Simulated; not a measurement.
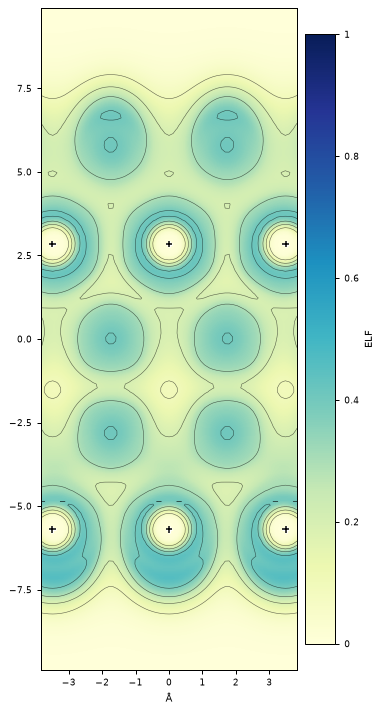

The electron localisation function on a plane through atoms (crosses mark nuclei in the plane).

The calculation used DFT PBEsol, scalar-relativistic, plane waves, PAW.

Candidates:
A. Pb (slab), a = 3.49 Å, b = 3.49 Å, c = 26.39 Å, α = 90.00°, β = 90.00°, γ = 120.00°. 
B. Al3InAs4, a = 8.17 Å, b = 8.17 Å, c = 8.16 Å, α = 60.00°, β = 60.00°, γ = 60.02°. Space group Amm2; a generated structure, not necessarily the stable one.
C. Pt, a = 3.92 Å, b = 3.92 Å, c = 3.92 Å, α = 90.00°, β = 90.00°, γ = 90.00°. Space group Fm-3m.

Which system is this?

Candidate A: Pb on the (010) plane of the calculation cell, a cut from vacuum to vacuum, which holds Pb. Pb–Pb (3.49 Å): the ELF is about 0.25 at the midpoint: no localised pair shows between them.

Timing: 3 timed runs behind this took 3.1 to 30 s of wall time each, on 1 to 4 threads of Arm Neoverse V1. Among them: PBEsol single point, 30 s on one thread. The hosts were shared, so the times are rough. The program was a development build.
